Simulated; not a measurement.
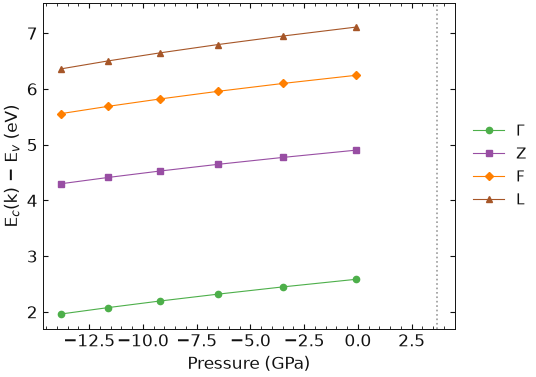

Lowest conduction level at each named k point, counted from the valence-band top at Z. In reduced coordinates of the cell that was run, Z is (0.5, 0.5, 0.5), F is (0.5, 0.5, 0) and L is (0.5, 0, 0). One run is left out (dotted line).

System: MgZnO₂, space group R-3m (No. 166), 4 atoms in the primitive cell. The cell is scaled at fixed shape and fractional positions. At 9.92 Å³/atom, a = 3.044 Å, c = 14.839 Å (hexagonal axes). PBEsol, all-electron LAPW, no spin polarisation, no spin-orbit coupling, 10×10×10 k mesh.

```csv
pressure,Γ (eV),Z (eV),F (eV),L (eV),volume (Å³/atom)
−13.8 GPa,1.96,4.30,5.56,6.36,10.52
−11.6 GPa,2.08,4.41,5.69,6.50,10.32
−9.2 GPa,2.20,4.53,5.82,6.65,10.12
−6.5 GPa,2.32,4.65,5.96,6.80,9.92
−3.5 GPa,2.45,4.77,6.10,6.95,9.72
−0.1 GPa,2.58,4.90,6.24,7.11,9.52
```

### Fill in the row for 3.7 GPa.

Fits through the other points give 2.72 eV at Γ, 5.03 eV at Z, 6.38 eV at F and 7.26 eV at L (parabolas). The run itself gives 2.73, 5.04, 6.39 and 7.27 eV, within 0.01 eV of the estimates.

LDA, GGA and most meta-GGA functionals understate gaps. The cell comes from a database of computed structures, and whether it is the stable form of this composition wasn't checked.

Cost: 7 timed runs behind this (PBEsol single point; inputs of 4 atoms) needed 29 to 31 s of wall time each (median 30 s), on 2 threads of Arm Neoverse V1. Launch command: `dft run input.yaml --threads 2 --pin off --max-ram 6144MiB --backend cpu --events-out ev --progress --plain --runs-dir out`. The hosts were shared, and the program was a development build.
